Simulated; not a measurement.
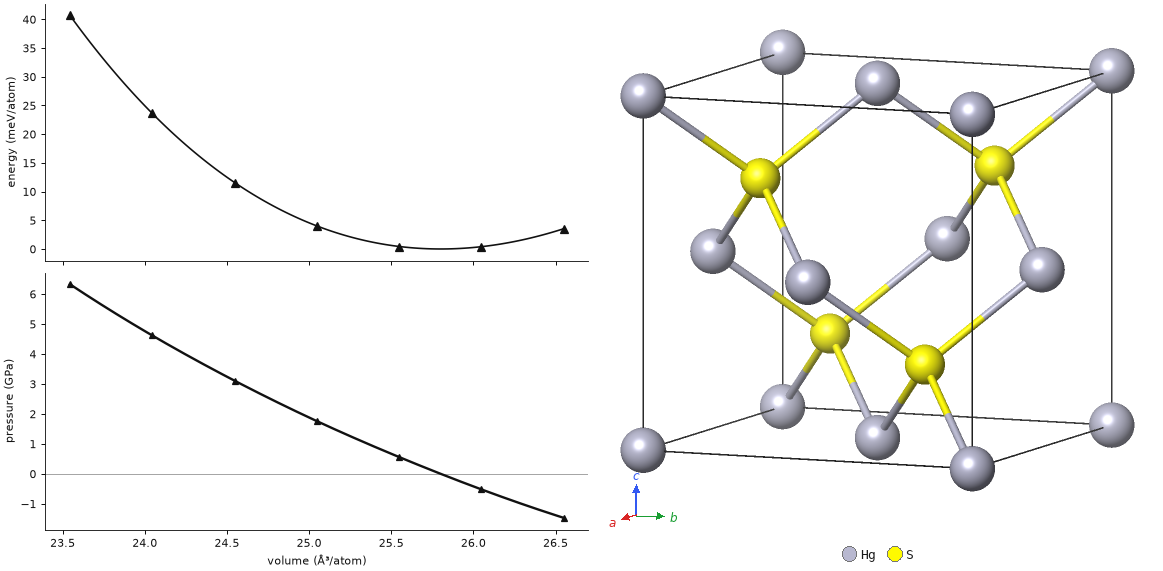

Energy and pressure against volume for HgS, space group F-43m (No. 216). The conventional cell is drawn beside the plot.

A third-order Birch–Murnaghan fit gives V0 = 25.80 Å³/atom, B0 = 55.1 GPa and B′ = 4.9. The energy is 40.70 meV/atom at volume 23.54 Å³/atom and 3.54 meV/atom at 26.55 Å³/atom; the lowest computed point is at volume 26.05 Å³/atom (0.41 meV/atom), in a single well. The pressure falls from 6.33 GPa at volume 23.54 Å³/atom to −1.47 GPa at 26.55 Å³/atom, and changes sign near 25.81 Å³/atom.

Method: plane-wave DFT, no spin polarisation; energies at scaled volumes of the given cell, shape and fractions fixed, counted from the fit's minimum, third-order Birch-Murnaghan fit. Level: revPBE with D4.

k mesh 8×8×8; occupations Fermi–Dirac; smearing width 0.05 eV; potentials built-in PAW; wave cutoff 420 eV; density cutoff 1680 eV.

Cell as given: a = 4.138 Å, b = 4.138 Å, c = 4.138 Å, α = 60.00°, β = 60.00°, γ = 60.00°; 2 atoms.

Limits of the calculation: the functional was run on potentials made for another functional; spin-orbit coupling left out, heavy elements.

Time and hardware: the revPBE+D4 equation of state behind this (2 atoms in its input) took 5.1 s of wall time on 2 threads of Intel Xeon Platinum 8581C (Emerald Rapids). The host was shared with other jobs. The program was a development build.
